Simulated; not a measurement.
System: a slab cut from TlF (slab content Tl₄F₄), space group Fm-3m (No. 225).

Structure:
```xyz
2
Lattice="-2.0106 2.0106 2.8453 2.0106 -2.0106 2.8453 2.0106 2.0106 -2.8453" Properties=species:S:1:pos:R:3 pbc="T T T"
Tl    0.0000    0.0000    0.0000
F     0.0000    0.0000    2.8453
```

How it was computed, with an electronic-structure code: spacing and rumpling of the atomic planes of a slab cut from the relaxed bulk cell along the Miller plane (conventional indices), bottom to top, after all atoms relax, plane waves with PAW datasets, Γ-centred k mesh. Level: PBE, no spin polarisation.

- space group in which the indices count: 139
- Miller index h: 0
- Miller index k: 0
- Miller index l: 1
- top plane: TlF
- bottom plane: TlF
- planes: 4
- surface cell: (1, 1)
- slab thickness as cut: 8.54 Å
- vacuum: 15 Å
- surface area: 16.17 Å²
- surface a: 4.021 Å
- surface b: 4.021 Å
- surface angle: 90 °
- slab atoms: 8
- wave cutoff: 420 eV
- k mesh: 7×7×1
- occupations: Gaussian
- smearing width: 0.05 eV
- boundary: dipole corrected

Describe the result: the spacing change of each pair of planes. The cases: 1–2; 2–3; 3–4.

1–2 gives −0.398 Å, 3–4 −0.398 Å and 2–3 1.072 Å.

```csv
pair of planes,spacing change (Å),spacing to next (Å)
1–2,-0.398,2.447
2–3,1.072,3.917
3–4,-0.398,2.447
```

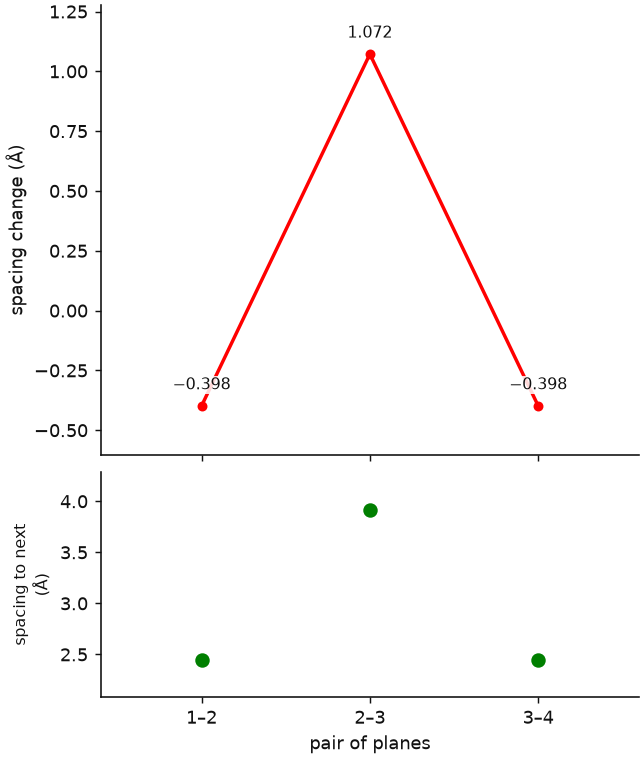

Limits of the calculation: an odd k mesh misses midpoints of the zone edge, so gap and band edges can be off; negative surface energy: the bulk reference is not the lowest state; no spin-orbit coupling, which matters for these elements; the slab's middle relaxes too; weakly bound cut without a dispersion correction; xc potential rough in thin density.

Wall time of the runs: PBE single point (2 runs, 2 to 8 atoms), 2.4 to 9.1 s each; PBE cell relaxation (2 atoms), 18 s; PBE relaxation (8 atoms), 1.7 min. They ran on 2 threads of Arm Neoverse V2. Launch command: `dft run input.yaml --threads 2 --pin off --max-ram 5632MiB --backend cpu --events-out ev --progress --plain --runs-dir out`. Each time covers all that its run computed. The hosts were shared with other jobs. The program was a development build.
